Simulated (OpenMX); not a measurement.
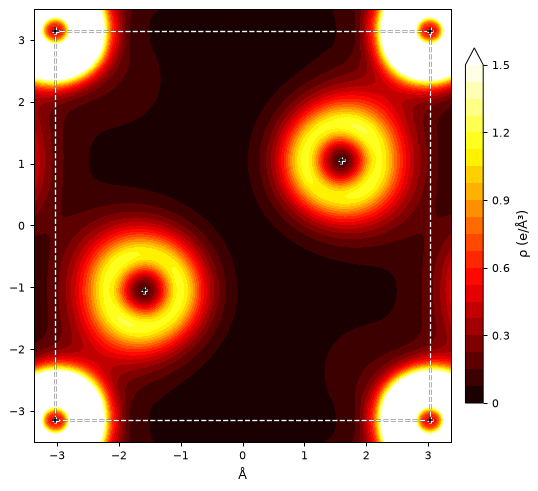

The valence charge density (pseudo) on a plane through atoms (crosses mark nuclei in the plane).

Method: Kohn-Sham DFT of a periodic cell, PBE, OpenMX 2013 PBE set (OpenMX).

Candidates:
A. C (slab), a = 2.46 Å, b = 2.46 Å, c = 23.52 Å, α = 90.00°, β = 90.00°, γ = 120.00°. 
B. TiSi, a = 3.85 Å, b = 3.66 Å, c = 4.34 Å, α = 90.00°, β = 90.00°, γ = 90.00°. Space group Amm2; a cell that goes back to a database of computed crystals (as listed there, or changed since), not necessarily the ambient phase; computed pressure about −4 GPa in this cell.
C. HfS$_{2}$, a = 3.64 Å, b = 3.64 Å, c = 6.06 Å, α = 90.00°, β = 90.00°, γ = 120.00°. Space group P-3m1; a cell that goes back to a database of computed crystals (as listed there, or changed since), not necessarily the ambient phase; not relaxed (largest force 0.3 eV/Å); computed pressure about 2 GPa in this cell.

### Which system is this?

Candidate C: HfS$_{2}$ on the (110) plane of the conventional cell, which holds Hf and S. Hf–S (2.54 Å): the density is about 0.43 e/Å³ at the midpoint.

Run times: 3 timed runs behind this (PBE single point; inputs of 2 to 4 atoms) took 63 s to 3 min of wall time each, on one thread of various AMD EPYC, Arm Neoverse and Intel Xeon processors. Launch command of the longest: `openmx HfS2.dat -nt 1 > HfS2.std`. The hosts were shared with other jobs.
